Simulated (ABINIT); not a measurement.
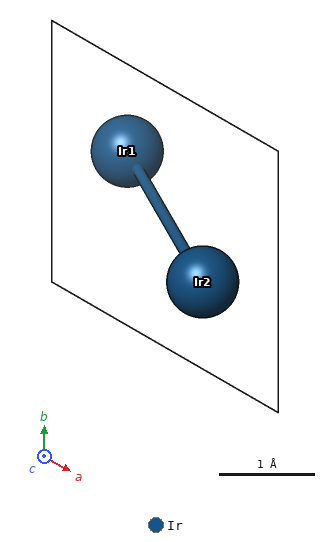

*The input geometry (ball-and-stick view of the cell of the calculation, along the c axis; atoms are numbered from 1 in the order of the input). An atom can appear more than once, as a periodic image.*

Near neighbours in the periodic cell (some may lie outside the picture): Ir has 12 Ir at 2.74 to 2.75 Å.

**Geometry relaxation of Ir**

System: Ir (P6₃/mmc, 2 atoms in the cell).
Method: Kohn-Sham DFT of a periodic cell, PBE with D4, JTH PAW PBE v2.0, no spin polarisation (ABINIT 10.8.3).

The structure derives from a Materials Project entry. The input holds or restrains some coordinates.

## The program's output
```
Step          Energy          fmax
LBFGS:    0    -4194.773312        0.985407
LBFGS:    1    -4194.799473        0.321409
LBFGS:    2    -4194.801817        0.016528
converged True
cell (A) [[2.72434, -0.0, 0.0], [-1.36217, 2.35935, 0.0], [0.0, 0.0, 4.41597]]
energy -4194.801817 eV
forces (eV/A)
[[ 0. -0. -0.]
 [-0.  0.  0.]]
stress (GPa, Voigt, tension positive) [-0.1866 -0.1866 -0.1762 -0.     -0.     -0.    ]
```

## Trajectory as extended XYZ (Å, eV, eV/Å), 3 frames, from step=0 to step=2
```
2
Lattice="2.7514 0.0000 0.0000 -1.3757 2.3828 0.0000 0.0000 0.0000 4.4623" Properties=species:S:1:pos:R:3:forces:R:3 step=0 energy=-4194.77331
Ir    0.0000    1.5885    1.1156    0.0000   0.0000   0.0000
Ir    1.3757    0.7943    3.3467    0.0000   0.0000   0.0000
2
Lattice="2.7330 0.0000 0.0000 -1.3665 2.3669 0.0000 0.0000 0.0000 4.4310" Properties=species:S:1:pos:R:3:forces:R:3 step=1 energy=-4194.79947
Ir    0.0000    1.5779    1.1077    0.0000   0.0000   0.0000
Ir    1.3665    0.7890    3.3232    0.0000   0.0000   0.0000
2
Lattice="2.7243 0.0000 0.0000 -1.3622 2.3593 0.0000 0.0000 0.0000 4.4160" Properties=species:S:1:pos:R:3:forces:R:3 step=2 energy=-4194.80182
Ir    0.0000    1.5729    1.1040    0.0000   0.0000   0.0000
Ir    1.3622    0.7864    3.3120    0.0000   0.0000   0.0000
```

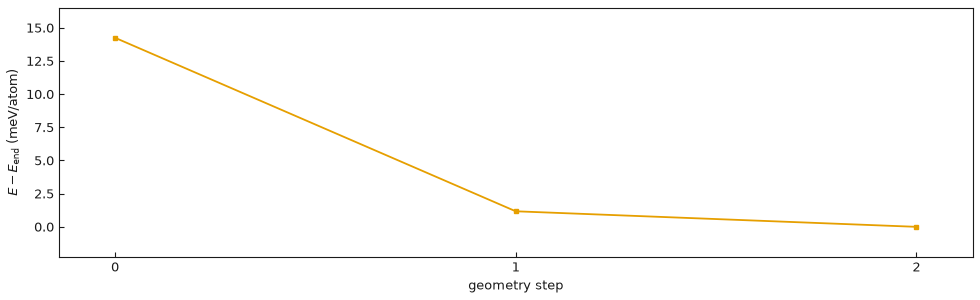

*Progress of the restrained relaxation, step by step (steps are counted from 0).*

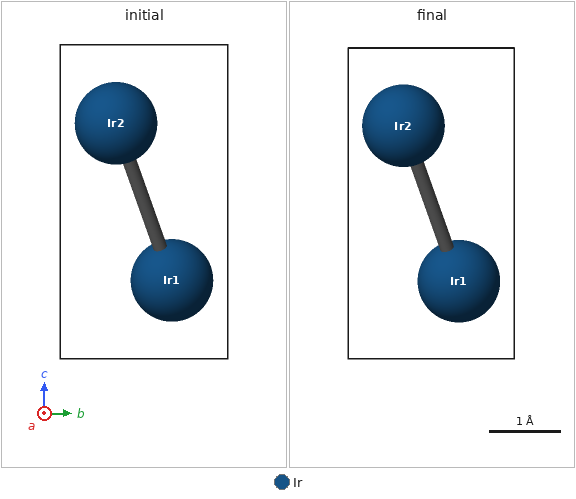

*Before (left) and after (right) the restrained relaxation, at one scale (ball-and-stick view of the cell of the calculation, along the a axis).*

Over 2 geometry steps the energy falls by 14.3 meV per atom. All forces vanish by symmetry, so only the cell relaxes. The atoms keep their places relative to the cell (all moves are under 0.005 Å). The drawn cell changes as follows: a = b 2.751 → 2.724 Å (−1.0 %), c 4.462 → 4.416 Å (−1.0 %); the volume changes by −3.0 %. Distances before and after: Ir1–Ir2 2.739 → 2.711 Å, Ir1–Ir1 2.751 → 2.724 Å. The space group stays P6_3/mmc (No. 194). (Atoms are counted from 1 in the order of the input.)

The run was set up as follows.

## Input
```python
import json, os
import numpy as np
from ase.constraints import FixSymmetry
from ase.optimize import LBFGS
from ase.filters import FrechetCellFilter
from ase.units import GPa
from ase.calculators.mixing import SumCalculator
from dftd4.ase import DFTD4
from ase.calculators.abinit import Abinit, AbinitProfile
from ase import Atoms

atoms = Atoms(['Ir', 'Ir'],
              cell=[[2.7513778946, 0.0, 0.0], [-1.3756889473, 2.3827631521, 0.0], [0.0, 0.0, 4.46229]],
              scaled_positions=[[0.3333333333, 0.6666666667, 0.25], [0.6666666667, 0.3333333333, 0.75]],
              pbc=True)

profile = AbinitProfile(command='abinit', pp_paths=[os.path.abspath('pseudos')])
params = dict(
    pps='pawxml', xc='PBE',
    chksymtnons=0,
    tolsym=1e-05,
    ecut=435.3822,
    pawecutdg=870.7644,
    pawxcdev=0,
    pawovlp=-1,
    kptopt=1,
    ngkpt=[11, 11, 6],
    nshiftk=1,
    shiftk=[0.0, 0.0, 0.0],
    ixc=11,
    nband=19,
    occopt=3,
    tsmear=0.05,
    nstep=100,
    tolvrs=1e-09,
    prtwf=0,
    prtden=0,
    ecutsm=0.5,
)

atoms.calc = SumCalculator([Abinit(profile=profile, directory='run', **params), DFTD4(method='pbe')])
atoms.set_constraint(FixSymmetry(atoms, symprec=1e-4))
opt = LBFGS(FrechetCellFilter(atoms), trajectory='opt.traj')
converged = opt.run(fmax=0.05, steps=30)
print('converged', converged)
print('cell (A)', np.round(atoms.cell[:], 5).tolist())
energy = atoms.get_potential_energy()
forces = atoms.get_forces()
stress = atoms.get_stress()
print(f'energy {energy:.6f} eV')
print('forces (eV/A)')
print(np.round(forces, 5))
print('stress (GPa, Voigt, tension positive)', np.round(stress / GPa, 4))
json.dump(dict(energy=energy, forces=forces.tolist(), stress=stress.tolist(), cell=atoms.cell.tolist(), frac=atoms.get_scaled_positions(wrap=False).tolist()), open('results.json', 'w'))
```

## File abinit.in
```
chksymtnons 0
ecut 435.3822 eV
ecutsm 0.5
ixc 11
kptopt 1
natom 2
nband 19
ngkpt
11 11 6
nshiftk 1
nsppol 1
nstep 100
occopt 3
pawecutdg 870.7644 eV
pawovlp -1
pawxcdev 0
prtden 0
prtwf 0
shiftk
0.0 0.0 0.0
tolsym 1e-05
tolvrs 1e-09
tsmear 0.05 eV
#Definition of the unit cell
acell
1.00000000000000 1.00000000000000 1.00000000000000 Angstrom
rprim
2.72433712727375 -0.00000000000000 0.00000000000000
-1.36216856363688 2.35934516069219 0.00000000000000
0.00000000000000 0.00000000000000 4.41596810126565
chkprim 0 # Allow non-primitive cells
#Definition of the atom types
ntypat 1
znucl 77
#Enumerate different atomic species
typat
 1 1
pseudos "./pseudos/Ir.GGA_PBE-JTH.xml"
#Definition of the atoms
xcart
-0.00000000025741 2.97234412683325 2.08624257295605
2.57412552224096 1.48617206349094 6.25872771886815
chkexit 1 # abinit.exit file in the running directory terminates after the current SCF
```

Command:
```bash
python run.py
```

## Key numbers

```csv
quantity,value
outcome,converged under the restraints of the input
space group (tolerance 0.01 Å),P6₃/mmc (194)
electrons treated,30
free energy,−4194.8021 eV
dispersion energy,−1.8424 eV
gap on the k-point mesh,none (metallic)
pressure,0.18 GPa
final volume,28.38 Å³
"largest force (length of the vector) at the end, held atoms and coordinates included",under 0.001 eV/Å
final cell,"a = 2.724 Å, b = 2.724 Å, c = 4.416 Å, α = 90.00°, β = 90.00°, γ = 120.00°"
hardware,"1 thread of Arm Neoverse V1, 24 GiB of memory available, shared host"
wall time,78 s
peak memory,0.11 GiB
```

## Remarks

Spin–orbit coupling is left out, which matters for Ir.
